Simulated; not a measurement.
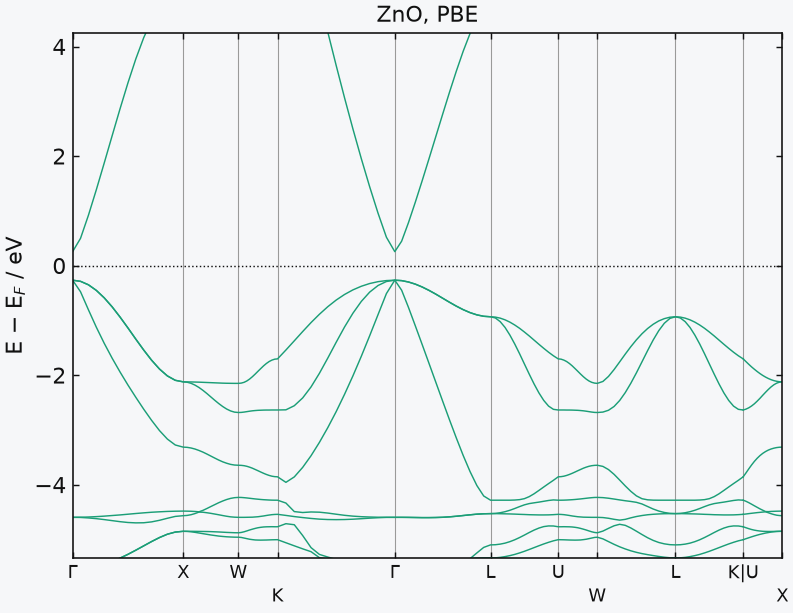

What does this figure show?

Band structure of zincblende ZnO, space group F-43m, 2 atoms in the primitive cell, volume scaled by a factor 1.08 (cubic a = 4.749 Å). PBE with D4 dispersion, built-in PAW, no spin polarisation, no spin-orbit coupling, 10×10×10 k mesh, 420 eV cutoff. Energies are counted from the Fermi level.

The material is gapped. The gap along this path is 0.52 eV and direct: both edges lie at Γ. Three bands meet at the valence-band top at Γ: it is triply degenerate (spin aside).

LDA, GGA and most meta-GGA functionals understate gaps. The cell is at −12 GPa in this functional. The usual form of ZnO is wurtzite.

Run time: the PBE+D4 band structure behind this (2 atoms in its input) took 2.6 s (wall time) on one thread of Intel Xeon 6975P-C (Granite Rapids). The host was shared, and the program was a development build.
